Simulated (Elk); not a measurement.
# Energy of SnS2 along an even scaling of the cell

System: SnS2 (P-3m1, 3 atoms in the cell).
Method: Kohn-Sham DFT of a periodic cell, PBEsol, APW+lo converged, no spin polarisation (Elk 11.2.3 (patched build)).

The 7 runs differ only in the geometry, by an even scaling of the cell at fixed fractional positions. The structure derives from an entry of the Crystallography Open Database.

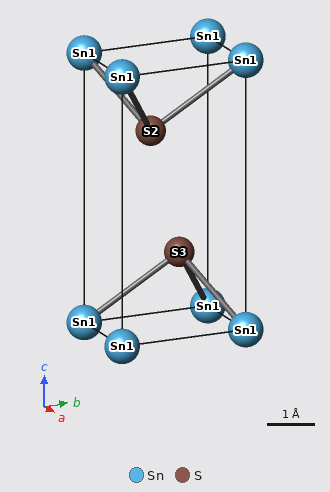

Figure 1. The structure of run 4 (ball-and-stick view of the cell of the calculation, seen slightly off an axis; atoms are numbered from 1 in the order of the input). An atom can appear more than once, as a periodic image.

### Input of run 4
```
tasks
  0

xctype
  22

rgkmax
  10.0

gmaxvr
  20.0

lmaxapw
  10

lmaxo
  10

nrmtscf
  1.5

nxlo
  2

lorbcnd
  .true.

nempty
  8

epspot
  1e-06

epsengy
  1e-05

maxscl
  120

stype
  3

swidth
  0.001837466

tforce
  .true.

sppath
  './'

avec
  6.87671336751 0.00000000000 0.00000000000
  -3.43835668376 5.95540847086 0.00000000000
  0.00000000000 0.00000000000 11.08891289930

atoms
  2
  'Sn.in'
  1
  0.0000000000 0.0000000000 0.0000000000   0.000 0.000 0.000
  'S.in'
  2
  0.6666666667 0.3333333333 0.7500000000   0.000 0.000 0.000
  0.3333333333 0.6666666667 0.2500000000   0.000 0.000 0.000

ngridk
  8 8 5
```

Command:
```bash
OMP_NUM_THREADS=8 elk
```

Run 6 differs from it as follows:
```diff
-  6.87671336751 0.00000000000 0.00000000000
-  -3.43835668376 5.95540847086 0.00000000000
-  0.00000000000 0.00000000000 11.08891289930
+  6.96720681567 0.00000000000 0.00000000000
+  -3.48360340793 6.03377809591 0.00000000000
+  0.00000000000 0.00000000000 11.23483638204
```

### Results, with one run withheld

```csv
run,volume per atom (Å³),"free energy per atom, from the lowest run given (meV)",gap on the mesh (eV)
1,21.086,35.16,1.50
2,21.535,17.95,1.46
3,21.983,6.77,1.41
4,22.432,0.98,1.37
5,22.880,0.00,1.33
6,23.329,?,?
7,23.778,10.47,1.25
```

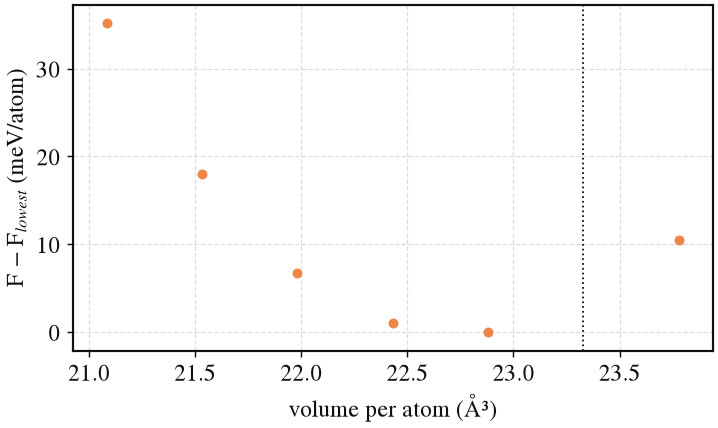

Figure 2. Free energy per atom of the runs given; the dotted line marks run 6.

Fit the runs given and predict run 6.

A cubic polynomial in V^(−2/3) (the Birch–Murnaghan form), fitted to the 6 runs given, misses them by at most 0.01 meV per atom. With x = V^(−2/3) − 0.12640 Å⁻², it reads F = 2.6894 + 3097.7 x + 8.401e+05 x² + 2.3536e+06 x³ (meV per atom). At run 6 it gives 3.31 meV per atom, and the run itself gives 3.32. The fit has its minimum at 22.752 Å³ per atom, where V d²F/dV² gives 80.3 GPa. Cell shape and fractional positions are held, so this is the stiffness under even scaling; the relaxed bulk modulus wasn't computed and can be far lower in a crystal of layers, chains or molecules like this one. The gap on the mesh goes, without turning, from 1.50 eV in run 1 to 1.25 eV in run 7; run 6 has 1.29 eV. These are gaps of this functional on this mesh, which can miss the band edges; they aren't the measured gap.

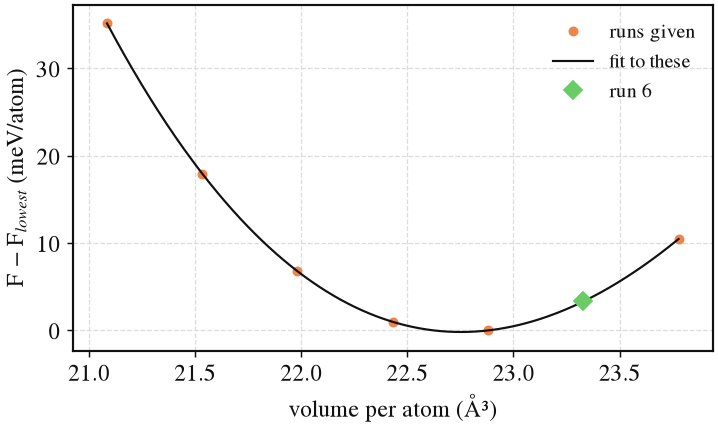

Figure 3. The fit and the withheld run.

### End of the output (run 6)
```
[...]
   atom 2                    :    14.10243366     (  0.1555256139E-03)
 total in muffin-tins        :    75.91232306
 total calculated charge     :    81.99952927
 total charge                :    82.00000000
 error                       :   0.4707279507E-03

┌──────────────────────────────┐
│ Self-consistent loop stopped │
└──────────────────────────────┘

Warning : core states of species 1 leak from the muffin-tin :   0.1625874390E-03

Warning : core states of species 2 leak from the muffin-tin :   0.1555256139E-03

Wrote STATE.OUT

Warning : forces can be off the total's slope at a low rgkmax or by a GGA

Forces :
 species :    1 (Sn)
  atom :    1
   Hellmann-Feynman          :     0.00000000    0.00000000    0.00000000
   IBS                       :     0.00000000   -0.00000000   -0.00000000
   total force               :     0.00000000   -0.00000000    0.00000000
   total magnitude           :     0.00000000
 species :    2 (S)
  atom :    1
   Hellmann-Feynman          :    -0.00000000    0.00000000   -0.42197404
   IBS                       :     0.00000000   -0.00000000    0.42711313
   total force               :    -0.00000000    0.00000000    0.00513909
   total magnitude           :     0.00513909
  atom :    2
   Hellmann-Feynman          :    -0.00000000   -0.00000000    0.42197404
   IBS                       :     0.00000000    0.00000000   -0.42711313
   total force               :     0.00000000   -0.00000000   -0.00513909
   total magnitude           :     0.00513909
```

The program warns: core states of species 1 leak from the muffin-tin; core states of species 2 leak from the muffin-tin; forces can be off the total's slope: 2 to 8 per cent in diamond at rgkmax 7 and under, 4e-4 Ha/bohr in iron by PBE: check them with a larger rgkmax.

Time and hardware: 7 timed runs behind this (PBEsol equation of state; inputs of 3 atoms) took 2.4 to 2.9 min of wall time each (median 2.5 min), on 8 threads of Intel Xeon at 2.5 GHz (Skylake/Cascade Lake). The hosts were shared with other jobs, which can slow a run.
